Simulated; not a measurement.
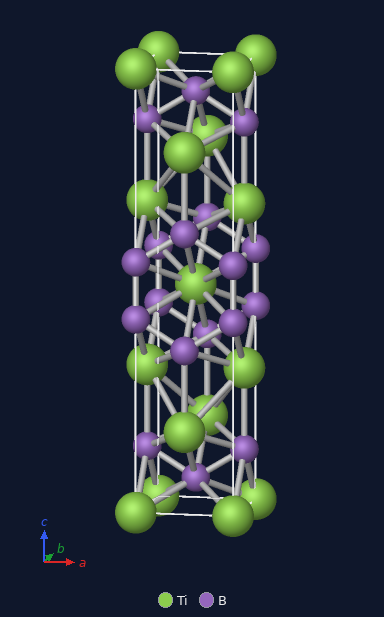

Ball-and-stick representation of a periodic structure, projected slightly off an axis. Lines trace the edges of the conventional unit cell. Cell: a = 3.03 Å, b = 3.26 Å, c = 13.72 Å, α = 90.00°, β = 90.00°, γ = 90.00°.

Its origin is a structure listed in the Materials Project. Earlier steps of the study may have refined or changed the cell and positions. It was the input of a calculation with the program.

**State composition, symmetry and coordination.**

Formula: Ti₃B₄. The structure has Immm (No. 71) symmetry and a body-centred orthorhombic lattice. Content of the cell: 6 Ti, 8 B (Z = 2). The numbers of neighbours within bonding distance are Ti 11 to 12 (mean 11.3) and B 9. Some metal-metal contacts may not be counted.

The calculation used an electronic-structure code, DFT r2SCAN, scalar-relativistic, plane waves, PAW, with an energy cutoff of 500 eV, k-points about 0.18 Å⁻¹ apart, Gaussian smearing of 0.1 eV, no spin polarisation.

**What is the electronic character?**

No gap: in this calculation bands cross the Fermi level.

**How are the electrons shared out in a Bader analysis?**

Ti +1.31 to +1.55 e; B -1.24 to -0.85 e.

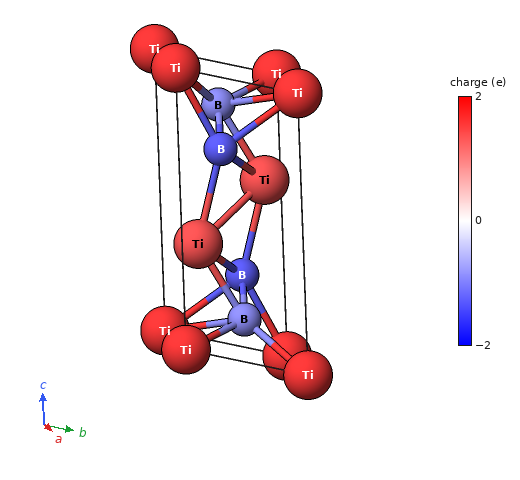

The atoms coloured by those charges. The run's cell of 7 atoms is drawn in a reduced setting, so axes and origin can differ from the first picture.

**Is this the optimised geometry for these settings?**

Yes. All forces vanish to within 0.01 eV/Å. The pressure is 0.0 GPa, close to zero.

The r2SCAN single point behind this (7 atoms in its input) needed 5.8 min (wall time) on 2 threads of Arm Neoverse V2. The command was `dft run input.yaml --threads 2 --pin off --max-ram 5120MiB --backend cpu --events-out ev --progress --plain --runs-dir out`. The host was shared with other jobs. The program was a development build.
